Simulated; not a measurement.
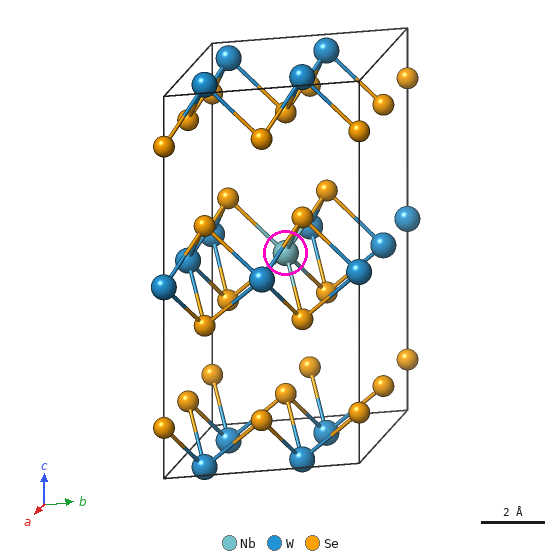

This ball-and-stick model is shown slightly off an axis. Atoms at the boundary of the supercell (the box) are drawn once for each face, edge or corner they touch. The host is WSe₂, in a cell of 24 sites, and the cell carries a charge of -1. A ring marks the defect's site.

**Where does the cell differ from the host, and how?**

Niobium on a tungsten site (a substitutional impurity). It is bonded to six Se in a trigonal prismatic arrangement at about 2.6 Å. Some metal-metal contacts may not be counted.

The atoms were relaxed in the host's cell with DFT PBE+D3(BJ), scalar-relativistic, plane waves, PAW.

Time and hardware: the PBE+D3(BJ) relaxation behind this (24 atoms in its input) took 2.9 min of wall time on 4 threads of Arm Neoverse V2, with a peak memory of 2.5 GiB. The machine was shared, and the program was a development build.
